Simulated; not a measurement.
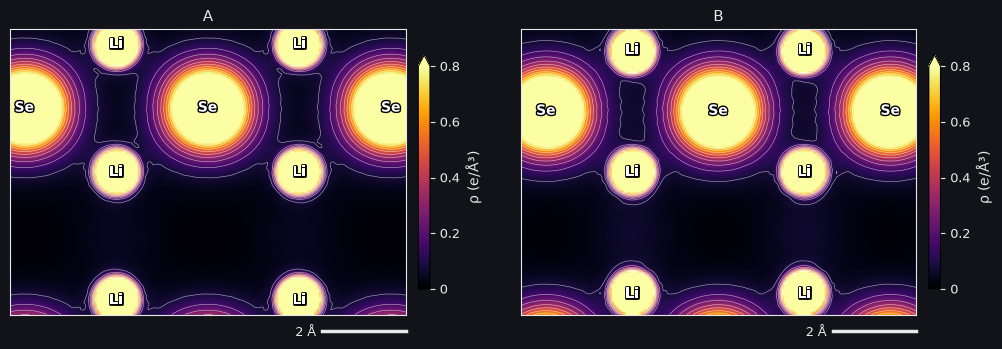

Li2Se. The valence pseudo-density of two cells that differ in size and shape, on the (011̄) plane of each (indices in the axes of the calculation cell), at one length scale and on one colour scale: A has 19.9 Å³ an atom and B 16.7.

Level of theory: DFT PBE, scalar-relativistic, plane waves, PAW.

The density is the valence pseudo-density of a PAW calculation; it isn't the true density close to the nuclei.

The larger cell:

```
CELL_PARAMETERS angstrom
0.00000 3.07756 3.15263
3.07756 0.00000 3.15263
3.07756 3.07756 0.00000
ATOMIC_POSITIONS crystal
Li 0.25000 0.25000 0.25000
Li 0.75000 0.75000 0.75000
Se 0.00000 0.00000 0.00000
```

The smaller cell: a = 4.140 Å, b = 4.140 Å, c = 4.140 Å, α = 60.00°, β = 60.00°, γ = 60.00°.

> What changes from the larger cell to the smaller?

From the larger cell to the smaller, the shortest Li–Se contact goes from 2.69 to 2.54 Å, and the density at its midpoint from 0.23 to 0.29 e/Å³; the pressure goes from −2.7 to 3.0 GPa.

Timing: of two timed runs behind this (PBE single point; inputs of 3 atoms), the shorter took 1.9 s of wall time and the longer 3.9 s, on one thread of Arm Neoverse V1. The hosts were shared with other jobs. The program was a development build.
